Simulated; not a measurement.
```cif
data_structure
_symmetry_space_group_name_H-M 'P 1'
_symmetry_Int_Tables_number 1
_cell_length_a 3.5635
_cell_length_b 3.5635
_cell_length_c 3.4848
_cell_angle_alpha 90.000
_cell_angle_beta 90.000
_cell_angle_gamma 90.000
_cell_volume 44.25
loop_
_atom_site_label
_atom_site_type_symbol
_atom_site_fract_x
_atom_site_fract_y
_atom_site_fract_z
_atom_site_occupancy
Ti1 Ti 0.00000 0.00000 0.00000 1
Co1 Co 0.00000 0.50000 0.50000 1
Co2 Co 0.50000 0.00000 0.50000 1
Co3 Co 0.50000 0.50000 0.00000 1
```

Space group P4/mmm; changed on purpose from its base cell (biaxial strain in the a-b plane, c and atoms relaxed: +1.0 %); spin-polarised.

Computed with DFT PBEsol, scalar-relativistic, plane waves, PAW.

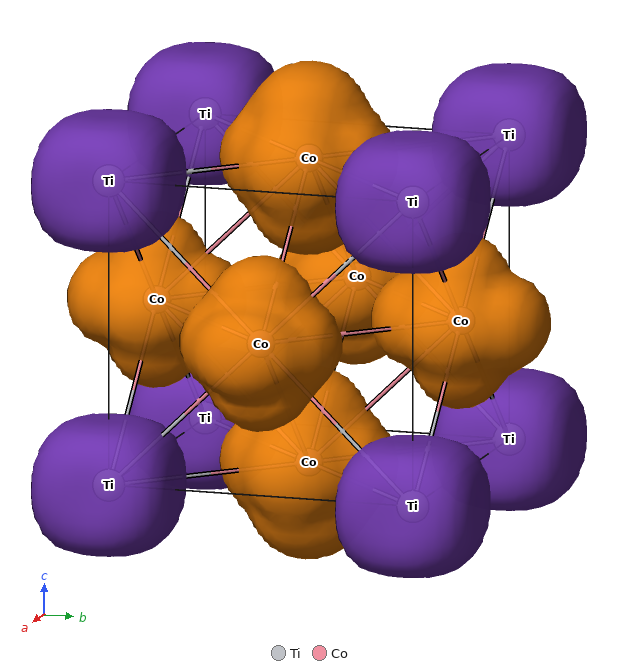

TiCo$_{3}$. Isosurfaces of the magnetisation density (up minus down) at +0.008 (orange) and −0.008 e/Å³ (purple), seen slightly off an axis. Sticks mark near contacts.

Core electrons are frozen (PAW), and the valence fields are smoothed inside the atomic spheres.

**Where is the spin, and how is it ordered?**

The largest spin moments sit on Co: +0.3 μB in one cell of 4 atoms, with smaller moments on other sites: Ti (up to −0.07 μB) and Co (up to +0.21 μB): parallel moments on the main sites in this solution. The cell of the calculation (4 atoms) carries 0.6 μB of net spin moment.

The PBEsol cell relaxation behind this (4 atoms in its input) took 5.7 min (wall time) on one thread of Intel Xeon 6975P-C (Granite Rapids), with a peak memory of 1 GiB. Command: `dft run input.yaml --threads 1 --pin off --max-ram 2560MiB --backend cpu --events-out ev --progress --plain --runs-dir out`. The host was shared, so the time is rough. The program was a development build.
